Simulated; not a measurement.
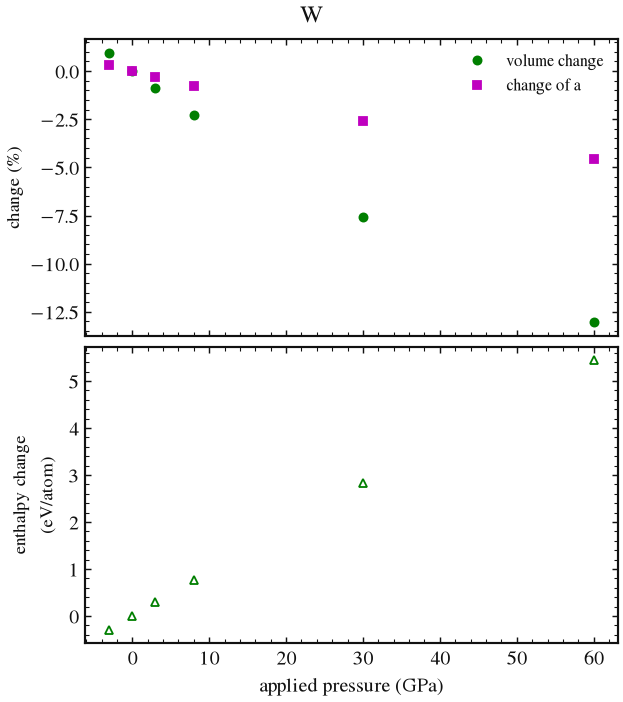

The figure shows the volume change, change of a and enthalpy change against applied pressure for W, space group Im-3m (No. 229).

Cell as given: a = 2.732 Å, b = 2.732 Å, c = 2.732 Å, α = 109.47°, β = 109.47°, γ = 109.47°; 1 atom.

Method: volume, enthalpy and cell of a crystal along a series of hydrostatic pressures at zero temperature, keeping its symmetry; changes are against the given cell; the k mesh follows the cell and the gap; plane waves with PAW datasets, Γ-centred k mesh; energies extrapolated to zero smearing. Level: PBEsol, no spin polarisation.

wave cutoff 420 eV; occupations Gaussian; k mesh at zero pressure 18×18×18; smearing width at zero pressure 0.1 eV.

The change of b equals the change of a; the change of c equals the change of a.

The point at applied pressure 15 GPa is left out of the plot. What does the calculation give there?

```
applied pressure (GPa)  volume change (%)  change of a (%)  enthalpy change (eV/atom)
                    15              -4.12            -1.39                       1.44
```

Time and hardware: 7 timed runs behind this took 6.3 to 11 s of wall time each (median 8.3 s), on one thread of Arm Neoverse V1 or Arm Neoverse V2. Among them: PBEsol cell relaxation, 11 s. The hosts were shared, so the times are rough. The program was a development build.
